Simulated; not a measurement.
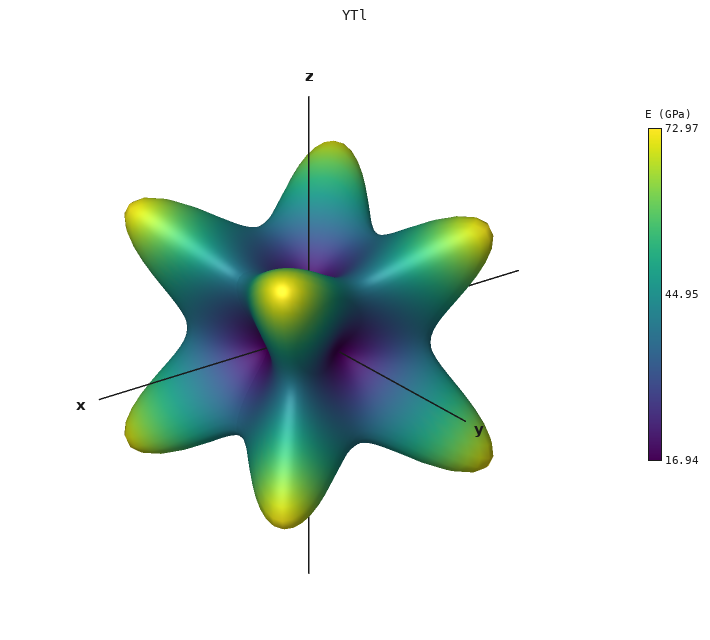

Young's modulus as a surface whose radius and colour give its value in each direction for YTl, space group Pm-3m (No. 221).

Over all directions E runs from 16.9 to 73.0 GPa, a ratio of 4.3, a strong anisotropy. E is 16.9 GPa along x, y and z alike, and 73.0 GPa along the body diagonal x + y + z. The Hill averages are K = 54.2 GPa and G = 15.3 GPa, Poisson's ratio 0.37; K/G = 3.54, above Pugh's empirical 1.75, a sign of ductile behaviour in a metal.

Computed with an electronic-structure code: elastic stress-strain coefficients at zero temperature from small strains of the given cell, Voigt order xx yy zz yz xz xy, Cartesian axes of the cell vectors; plane waves with PAW datasets, Γ-centred k mesh. Level: PBE, no spin polarisation.

wave cutoff 420 eV; k mesh 12×12×12; occupations Fermi–Dirac; smearing width 0.15 eV; ions relaxed; strain amplitude 0.005.

Starting cell:
```xyz
2
Lattice="3.8072 0.0000 0.0000 0.0000 3.8072 0.0000 0.0000 0.0000 3.8072" Properties=species:S:1:pos:R:3 pbc="T T T"
Y     1.9036    1.9036    1.9036
Tl    0.0000    0.0000    0.0000
```

Keep in mind: metal sensitive to the k mesh.

Run time: the PBE elastic-constant run behind this (2 atoms in its input) took 52 s of wall time on one thread (processor not recorded). The program was a development build.
